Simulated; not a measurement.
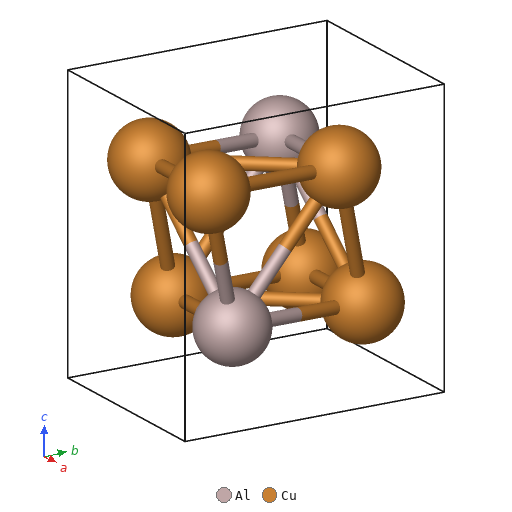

System: AlCu₃, space group P6_3/mmc (No. 194). The picture shows the cell.

Input of the run:
```
crystal:
  lattice:
    - [5.1446000716, 0.0, 0.0]
    - [-2.5723000358, 4.4553543543, 0.0]
    - [0.0, 0.0, 4.1761331305]
  atoms:
    - { symbol: Al, position: [0.6666666667, 0.3333333333, 0.25] }
    - { symbol: Al, position: [0.3333333333, 0.6666666667, 0.75] }
    - { symbol: Cu, position: [0.3305652764, 0.1652826382, 0.75] }
    - { symbol: Cu, position: [0.8347173618, 0.1652826382, 0.75] }
    - { symbol: Cu, position: [0.8347173618, 0.6694347236, 0.75] }
    - { symbol: Cu, position: [0.6694347236, 0.8347173618, 0.25] }
    - { symbol: Cu, position: [0.1652826382, 0.8347173618, 0.25] }
    - { symbol: Cu, position: [0.1652826382, 0.3305652764, 0.25] }
basis:
  ecutwfc: 420
kpoints:
  mp_grid: { grid: [12, 12, 8] }
hamiltonian:
  xc: pbesol
scf:
  occupations: { method: fermi_dirac, width: 0.15 }
output:
  eigenvalues: true
phonons:
  method: dfpt
  eigenvectors: true
  qmesh: [2, 2, 4]
  temperatures: { t_max: 1000, t_step: 100 }
  qpath:
    path:
      - [[0.0, 0.0, 0.0], [0.5, 0.0, 0.0], [0.33333333, 0.33333333, 0.0], [0.0, 0.0, 0.0], [0.0, 0.0, 0.5], [0.5, 0.0, 0.5], [0.33333333, 0.33333333, 0.5], [0.0, 0.0, 0.5]]
      - [[0.5, 0.0, 0.5], [0.5, 0.0, 0.0]]
      - [[0.33333333, 0.33333333, 0.5], [0.33333333, 0.33333333, 0.0]]
    npoints: 8
```

Run as:
```bash
dft run input.yaml --threads 4 --pin off --max-ram 12288MiB --backend cpu --events-out ev --progress --plain --runs-dir out
```

Computed with an electronic-structure code: harmonic phonon frequencies at the irreducible points of a q mesh with atoms at rest in the given cell, q in fractions of the reciprocal cell vectors, no long-range term at q = 0, imaginary frequencies are negative, the first points where there are many; plane waves with PAW datasets. Level: PBEsol, no spin polarisation.

```json
{"setting": "wave cutoff", "value": "420 eV"}
{"setting": "k mesh", "value": "12×12×8"}
{"setting": "occupations", "value": "Fermi–Dirac"}
{"setting": "smearing width", "value": "0.15 eV"}
{"setting": "pressure", "value": "0 GPa"}
{"setting": "phonon method", "value": "linear response"}
{"setting": "q mesh", "value": "2×2×4"}
```

Describe the result: the phonon frequencies at several wave vectors (in fractions of the reciprocal vectors of the given cell).

No frequency is imaginary, so the structure is stable to these displacements at the wave vectors computed. The highest mode among the wave vectors computed lies at 311.2 cm⁻¹, at (0 0 0).

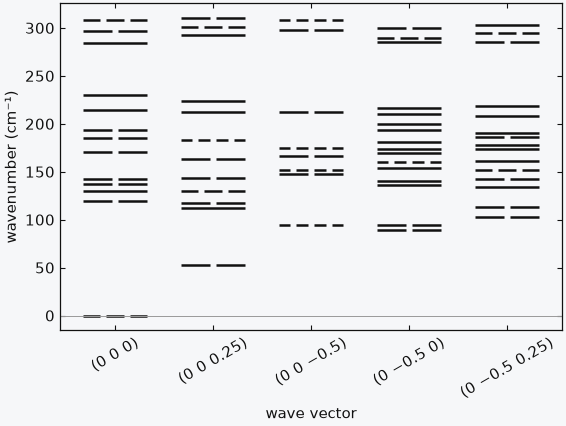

Imaginary frequencies are drawn as negative.

Limits of the calculation: levels loosely converged; metal sensitive to the k mesh; phonon interpolation lacks quadrupole term.

Time and hardware: a run of the PBEsol phonon calculation behind this needed 58 min (wall time) on 4 threads of Arm Neoverse V2, with a peak memory of 8.2 GiB. The host was shared, and the program was a development build.
